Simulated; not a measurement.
## Electronic structure of MgO₂ in real space

Input

```
crystal:
  lattice:
    - [1.604761016, 0.9265092046, 3.4939788749]
    - [-1.604761016, 0.9265092046, 3.4939788749]
    - [0.0, -1.8530184092, 3.4939788749]
  atoms:
    - { symbol: Mg, position: [0.0, 0.0, 0.0] }
    - { symbol: O, position: [0.571214, 0.571214, 0.571214] }
    - { symbol: O, position: [0.428786, 0.428786, 0.428786] }
hamiltonian:
  xc: lda
  pseudopotentials: { kind: paw }
kpoints:
  mp_grid: { grid: [8, 8, 8] }
scf:
  occupations: { method: fermi_dirac, width: 0.05 }
output:
  forces: true
  stress: true
  eigenvalues: true
  write_density: true
  write_potential: true
  elf: true
  volumetric_format: npy
```

Launched as:

```sh
dft run input.yaml --threads 2 --pin off --max-ram 5632MiB --backend cpu --events-out ev --progress --plain --runs-dir out
```

Below, planes, directions and counts refer to the conventional cell (a = 3.21 Å, b = 3.21 Å, c = 10.48 Å, α = 90.00°, β = 90.00°, γ = 120.00°).

Space group R-3m; a structure from a database of computed crystals, not necessarily the ambient phase; not relaxed (largest force 0.5 eV/Å); computed pressure about −10 GPa in this cell.

All numbers below come from an electronic-structure code, Kohn-Sham DFT of a periodic cell, LDA, built-in PAW.

The density is the valence pseudo-density of a PAW calculation; it isn't the true density close to the nuclei.

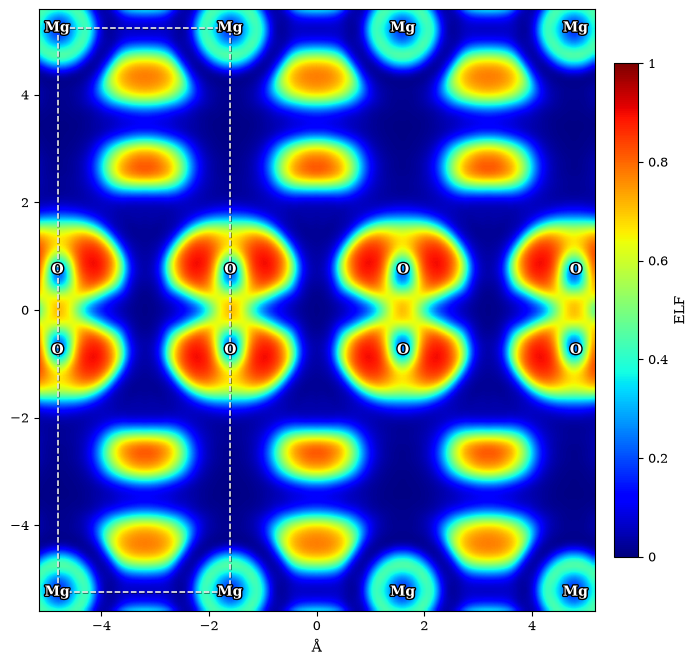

Figure 1. Electron localisation function on the (100) plane of the conventional cell.

Read the bonding off the picture.

Atoms in the plane: Mg and O.
Atoms just off the plane (Mg, 0.9 Å away and O, 0.9 Å away) can leave unmarked features too.
O–O (1.49 Å): the ELF peaks at about 0.70 between the atoms.

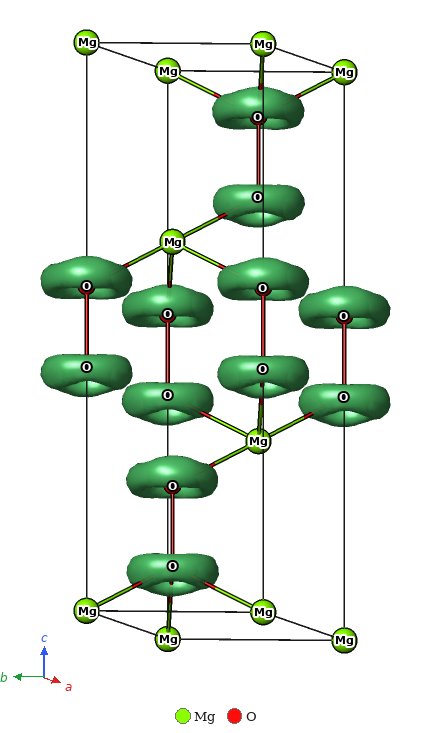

Figure 2. Isosurface of the ELF at 0.85 (green), seen at an oblique angle. Core shells and regions of very low density are left out. Sticks mark near contacts.

What do the ELF domains correspond to?

At this value the surface marks out six regions wrapped around O (the valence shell of each), counted in one cell of 9 atoms. Regions shared between cells count once. Profiles from the grid: Mg–O (2.11 Å): the ELF peaks at about 0.90 in the valence shell of O, 0.6 Å from its nucleus, and is about 0.35 at the midpoint; a closed-shell, largely ionic contact.

Does the calculation make it a metal, or give it a gap?

It is gapped, with a Kohn–Sham gap of 2.2 eV on the k-point mesh (the band edges may lie off the mesh, which would make the gap smaller).
